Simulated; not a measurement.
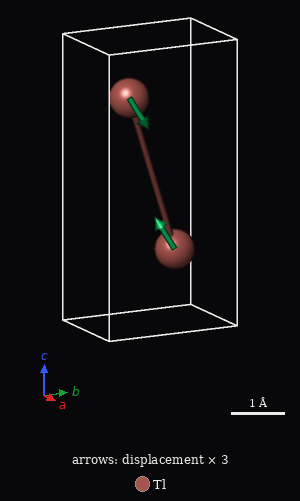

A relaxation of solid Tl (set up in P-1). The starting structure is drawn; green arrows show the displacements (the part carried along by the change of the cell is left out), magnified 3 times.

A ball-and-stick model of the cell of the calculation, seen slightly off an axis.

Case: atoms shaken by about 0.25 Å, then relaxed with the cell, LAPW in place of PAW files.

Level of theory: DFT, PBEsol, all-electron LAPW, scalar-relativistic. Settings: plane-wave cutoff 284.9 eV; k-point mesh 7 × 7 × 4; occupations fermi dirac; smearing width 0.05 eV; no spin polarisation; potentials kind: all_electron, lapw: { basis_error: 0.001; cell and atoms relaxed; force threshold 0.01 eV/Å; at most 80 steps.

> Describe the change and its energy.

Over 8 accepted moves (10 points after the start) the energy falls by 0.359 eV per cell of the calculation. The largest force component goes from 1.5 to 0.00027 eV/Å. The pressure goes from 3.73 to 0.01 GPa. The line search rejected the trial step at point 5 of the run, counted from 0. At 1 point the geometry stayed and the basis and grid were re-selected for the new cell (energy shift of 0.3 meV per cell of the calculation at most each time). The largest moves relative to the cell, 0.24 Å, are those of Tl atoms. Cell: a = b 3.456 → 3.483 Å (+0.8 %), c 5.525 → 5.223 Å (−5.5 %), γ 120.0° → 114.8°. Volume +0.7 %. Among the contacts that change: Tl–Tl 4.059 → 3.528 Å, Tl–Tl 3.788 → 3.265 Å, Tl–Tl 2.811 → 3.264 Å, Tl–Tl 3.572 → 3.265 Å. The space group (tolerance 0.01 Å) goes from P-1 (No. 2) to Cmcm (No. 63).

Time and hardware: the run behind this (2 atoms in its input) took 5.9 min on one thread (processor not recorded). Command: `dft run input.yaml --threads 1 --pin off --max-ram 2048MiB --backend cpu --events-out ev --progress --plain --runs-dir out`. The program was a development build.
